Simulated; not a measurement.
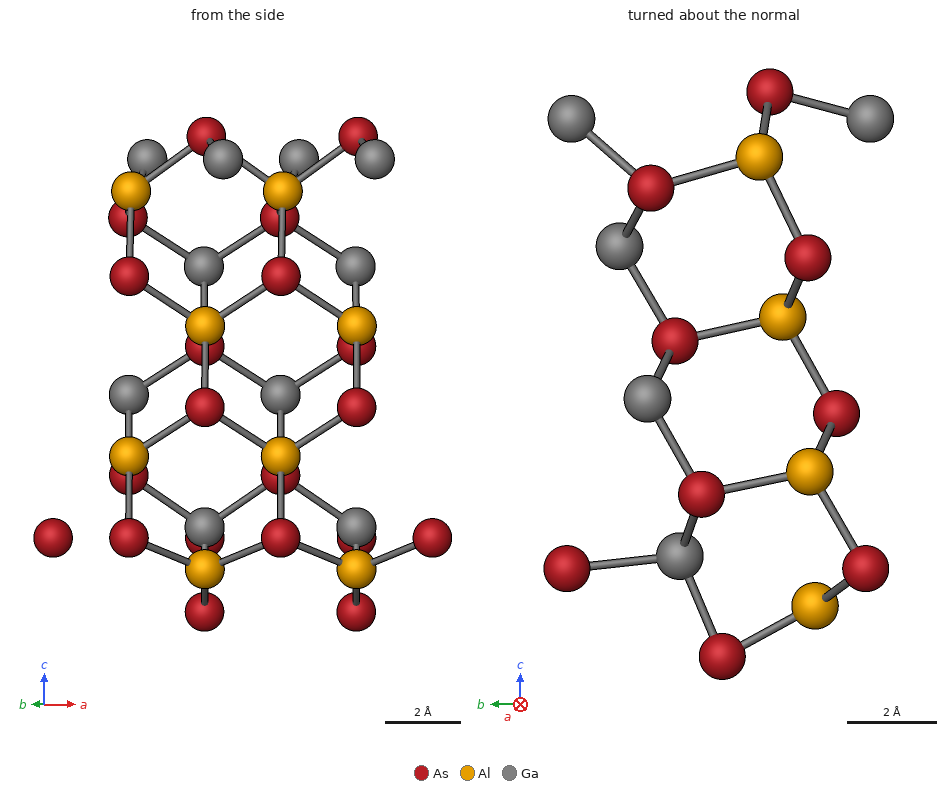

A ball-and-stick picture of a periodic slab, seen from the side and turned about the normal. The surface normal points up in side views; the vacuum is left out. 2×1 cells are drawn in the plane, with atoms at the edges repeated.

The cell holds 4 Al, 4 Ga, 8 As. The slab was cut from bulk AlGaAs2 (R3m).

Which species face the vacuum on either side?

The top face ends in As, the bottom face in As.

How thick is it?

About 13 Å from the lowest to the highest atom.

Which (hkl) is this?

(1 0 1).

Calculation details: DFT PBE, scalar-relativistic, plane waves, PAW; E_cut = 420 eV, Brillouin-zone sampling on a 7×4×1 mesh, Gaussian smearing of 0.05 eV, no spin polarisation.

Estimate the work function for the two faces.

4.22 eV at the top and 4.61 eV at the bottom.

Its origin is a structure based on an entry of the Materials Project, from which, or from its relaxed cell, a slab was cut. The atoms were relaxed in a fixed cell with DFT PBE, scalar-relativistic, plane waves, PAW.

Run time: the PBE relaxation behind this (16 atoms in its input) took 5.5 min of wall time on 2 threads of AMD EPYC 9R45 (Zen 5), with a peak memory of 1.9 GiB. The host was shared, so the time is rough. The program was a development build.
